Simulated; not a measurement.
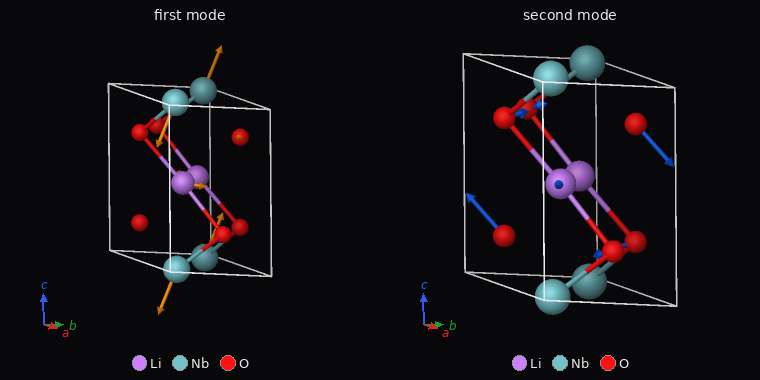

The system is LiNbO3 (C2/m, No. 12; 10 atoms in the cell); the picture shows the reference structure; its two panels give the patterns of the first and the second mode as arrows. The energy is mapped over two normal modes frozen in (zone-centre modes of the 10-atom cell of this scan). Coordinates scanned: (1) amplitude of mode 4 (75 cm⁻¹), largest displacement; (2) amplitude of mode 5 (169 cm⁻¹), largest displacement. Nothing is relaxed (the cell and all other modes fixed). The scan uses a 7 × 7 grid; 28 points were computed and 21 follow by symmetry. Points are written as (first, second). Energies: eV per cell, counted from the lowest grid point. Level of theory: DFT PBE, scalar-relativistic, plane waves, PAW. Settings: cutoff 520 eV, k-mesh 6×6×6, gaussian smearing 0.05 eV, no spin polarisation.

Its coordinates:

```yaml
crystal:
  lattice:
    - [2.54448, -4.88483, 0.09758]
    - [2.54448, 4.88483, 0.09758]
    - [-1.01766, 0.00000, 5.05970]
  atoms:
    - { symbol: Li, position: [0.32489, 0.67511, 0.50000] }
    - { symbol: Li, position: [0.67511, 0.32489, 0.50000] }
    - { symbol: Nb, position: [0.15512, 0.84488, 0.00000] }
    - { symbol: Nb, position: [0.84488, 0.15512, 0.00000] }
    - { symbol: O, position: [0.81348, 0.81348, 0.80514] }
    - { symbol: O, position: [0.18652, 0.18652, 0.19486] }
    - { symbol: O, position: [0.03428, 0.45605, 0.76603] }
    - { symbol: O, position: [0.54395, 0.96572, 0.23397] }
    - { symbol: O, position: [0.96572, 0.54395, 0.23397] }
    - { symbol: O, position: [0.45605, 0.03428, 0.76603] }
```

Range: amplitude of mode 4 (75 cm⁻¹), largest displacement from −0.277 to 0.277 Å; amplitude of mode 5 (169 cm⁻¹), largest displacement from −0.584 to 0.584 Å.

Predict the map.

The lowest grid point is at (0.000 Å, 0.000 Å). It is the only kind of minimum in the scanned range. The highest grid point, (−0.277 Å, −0.584 Å), lies 1.74 eV above the lowest. The gap on the k-mesh is 3.7 eV at the lowest point and runs from 2.7 to 3.8 eV over the map.

```tsv
second ↓, first →	−0.277	−0.185	−0.092	0.000	0.092	0.185	0.277
0.584	1.22	1.14	1.15	1.16	1.15	1.14	1.22
0.389	0.54	0.43	0.42	0.42	0.42	0.43	0.54
0.195	0.27	0.13	0.09	0.09	0.09	0.13	0.27
0.000	0.27	0.09	0.02	0.00	0.02	0.09	0.27
−0.195	0.49	0.25	0.12	0.09	0.12	0.25	0.49
−0.389	0.94	0.63	0.45	0.40	0.45	0.63	0.94
−0.584	1.74	1.36	1.14	1.06	1.14	1.36	1.74
```

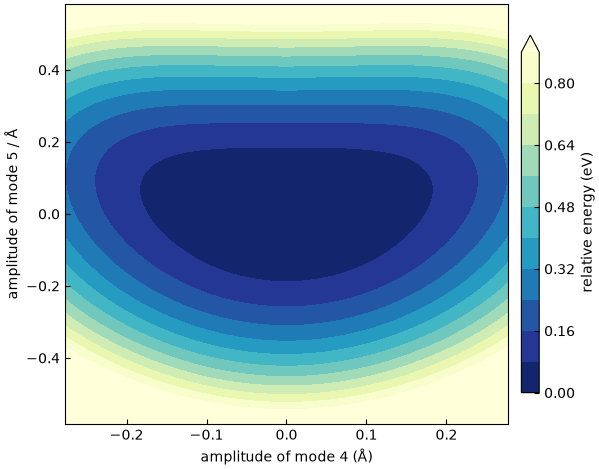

The picture shows filled contours, one colour for all values above the top of the scale. Between grid points the surface is interpolated.

Time for the 28 points that were run: 11 min on 4 threads of Arm Neoverse N1, on a shared host.

PAW datasets: the set soft_1.
